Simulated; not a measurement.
System: Al₃GaN₄, space group P-43m (No. 215).

Structure:
```yaml
crystal:
  lattice:
    - [4.40718, 0.00000, 0.00000]
    - [0.00000, 4.40718, 0.00000]
    - [0.00000, 0.00000, 4.40718]
  atoms:
    - { symbol: Al, position: [0.50000, 0.50000, 0.00000] }
    - { symbol: Al, position: [0.50000, 0.00000, 0.50000] }
    - { symbol: Al, position: [0.00000, 0.50000, 0.50000] }
    - { symbol: Ga, position: [0.00000, 0.00000, 0.00000] }
    - { symbol: N, position: [0.74471, 0.74471, 0.25529] }
    - { symbol: N, position: [0.74471, 0.25529, 0.74471] }
    - { symbol: N, position: [0.25529, 0.74471, 0.74471] }
    - { symbol: N, position: [0.25529, 0.25529, 0.25529] }
```

Input of one of the runs behind the figure:
```
crystal:
  lattice:
    - [4.4071832119, 0.0, 0.0]
    - [0.0, 4.4071832119, 0.0]
    - [0.0, 0.0, 4.4071832119]
  atoms:
    - { symbol: Al, position: [0.5, 0.5, 0.0] }
    - { symbol: Al, position: [0.5, 0.0, 0.5] }
    - { symbol: Al, position: [0.0, 0.5, 0.5] }
    - { symbol: Ga, position: [0.0, 0.0, 0.0] }
    - { symbol: "N", position: [0.7447085552, 0.7447085552, 0.2552914448] }
    - { symbol: "N", position: [0.7447085552, 0.2552914448, 0.7447085552] }
    - { symbol: "N", position: [0.2552914448, 0.7447085552, 0.7447085552] }
    - { symbol: "N", position: [0.2552914448, 0.2552914448, 0.2552914448] }
basis:
  ecutwfc: 420
kpoints:
  mp_grid: { grid: [6, 6, 6] }
hamiltonian:
  xc: pbesol
scf:
  occupations: { method: fixed }
output:
  eigenvalues: true
phonons:
  method: dfpt
  dielectric: true
  rigid_motions: translations
  eigenvectors: true
```

Launched with:
```bash
dft run input.yaml --threads 2 --pin off --max-ram 6144MiB --backend cpu --events-out ev --progress --plain --runs-dir out
```

Method: mode Grüneisen parameters, minus d ln(frequency) over d ln(volume), from cells at 0.98 and 1.02 times the rest volume with shape and atoms relaxed, modes matched by rank; plane waves with PAW datasets, Γ-centred k mesh. Level: PBEsol, no spin polarisation.

wave cutoff 420 eV; k mesh 6×6×6; occupations fixed; phonon method linear response; q mesh 1×1×1.

What does the calculation give for the mode Grüneisen parameters against frequency?

They run from 0.06 to 1.64; none is negative, so every mode shown stiffens under compression.

```csv
at,frequency (cm⁻¹),γ
(0 0 0),242.2,0.17
(0 0 0),242.2,0.17
(0 0 0),242.2,0.17
(0 0 0),327.3,0.06
(0 0 0),327.3,0.06
(0 0 0),327.3,0.06
(0 0 0),517.8,0.92
(0 0 0),517.8,0.92
(0 0 0),517.8,0.92
(0 0 0),607.7,1.42
(0 0 0),607.7,1.42
(0 0 0),607.7,1.42
(0 0 0),655.8,1.64
(0 0 0),655.8,1.64
(0 0 0),655.8,1.64
(0 0 0),657.8,1.55
(0 0 0),657.8,1.55
(0 0 0),657.8,1.55
(0 0 0),684.0,1.23
(0 0 0),700.7,1.15
(0 0 0),700.7,1.15
```

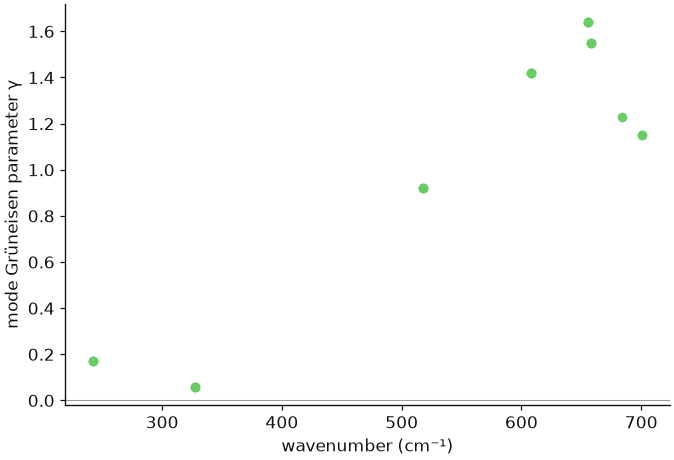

Wall-clock times: PBEsol relaxation (2 runs, 8 atoms), 5.1 to 5.5 s each; PBEsol cell relaxation (8 atoms), 18 s; PBEsol phonon run (3 runs), 87 s to 2.2 min each. They ran on 2 threads of Intel Xeon Platinum 8488C (Sapphire Rapids) or Intel Xeon at 2.7 GHz. This isn't a like-for-like benchmark. The hosts were shared, so the times are rough. The program was a development build.
